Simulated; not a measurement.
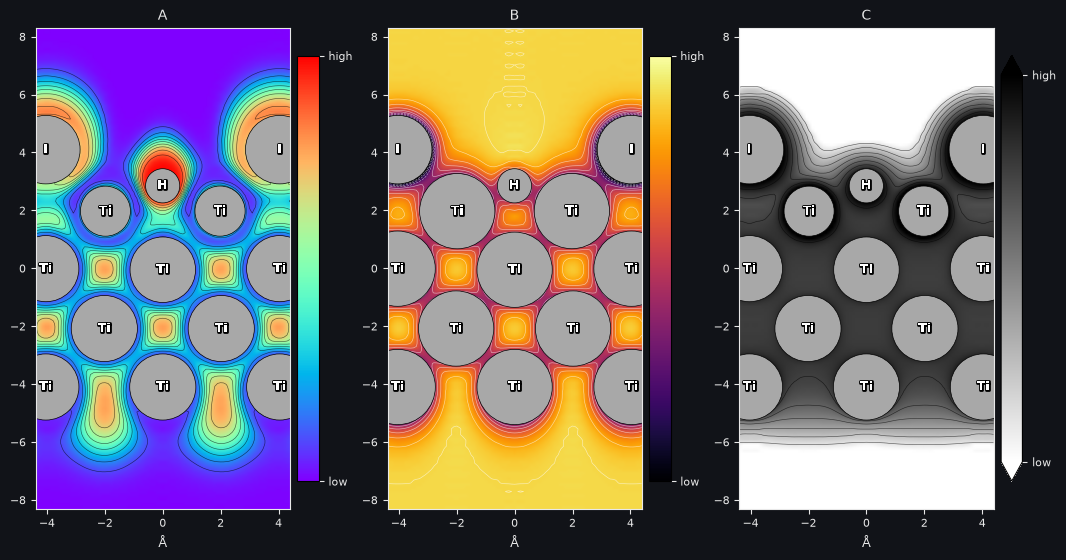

Ti$_{16}$HI (slab): 3 fields on the (11̄0) plane of the calculation cell, a cut from vacuum to vacuum, with unlabelled colour scales. Grey discs cover the atomic cores.

Relaxed with some atoms or directions held in place (force components of up to 0.5 eV/Å remain); computed without spin polarisation.

All numbers below come from DFT PBE+D3(BJ), scalar-relativistic, plane waves, PAW.

```xyz
18
Lattice="5.7103 0.0000 0.0000 0.0000 5.7103 0.0000 0.0000 0.0000 24.0567" Properties=species:S:1:pos:R:3 pbc="T T T"
Ti    1.4276    1.4276    8.0000
Ti    1.4276    4.2827    8.0000
Ti    4.2827    1.4276    8.0000
Ti    4.2827    4.2827    8.0000
Ti    2.8551    2.8551   10.0189
Ti    2.8551    0.0000   10.0189
Ti    0.0000    2.8551   10.0189
Ti    0.0000    0.0000   10.0189
Ti    4.2823    4.2824   12.1169
Ti    4.2811    1.4264   12.0858
Ti    1.4275    4.2827   12.0490
Ti    1.4256    1.4265   12.1169
Ti    0.0292    5.6799   14.0734
Ti    0.0265    2.8829   14.0712
Ti    2.8258    5.6804   14.0736
Ti    2.8237    2.8837   14.0717
I     4.2814    1.4278   16.1962
H     1.4250    4.2786   14.9469
```

Q: Match the panels to the quantities (electron localisation function, electrostatic potential energy of an electron and valence pseudo-density).

A: Panel A: electron localisation function. Panel B: electrostatic potential energy of an electron (low next to the atoms, rising into the space between them). Panel C: valence pseudo-density. From the grid: Ti–H (2.16 Å): ρ at the midpoint is about 0.26 e/Å³; the ELF climbs to about 1 towards the hydrogen. Ti–I (2.96 Å): ρ is about 0.25 e/Å³ halfway, with its minimum of 0.2 e/Å³ about 1.3 Å from Ti; the ELF peaks at about 0.70 in the valence shell of I, 1.3 Å from its nucleus, and is about 0.50 at the midpoint.

The PBE+D3(BJ) relaxation behind this (18 atoms in its input) took 6.6 min (wall time) on 4 threads of Intel Xeon 6975P-C (Granite Rapids), with a peak memory of 2.5 GiB. Launch command: `dft run input.yaml --threads 4 --pin off --max-ram 10240MiB --backend cpu --events-out ev --progress --plain --runs-dir out`. The host was shared, so the time is rough. The program was a development build.
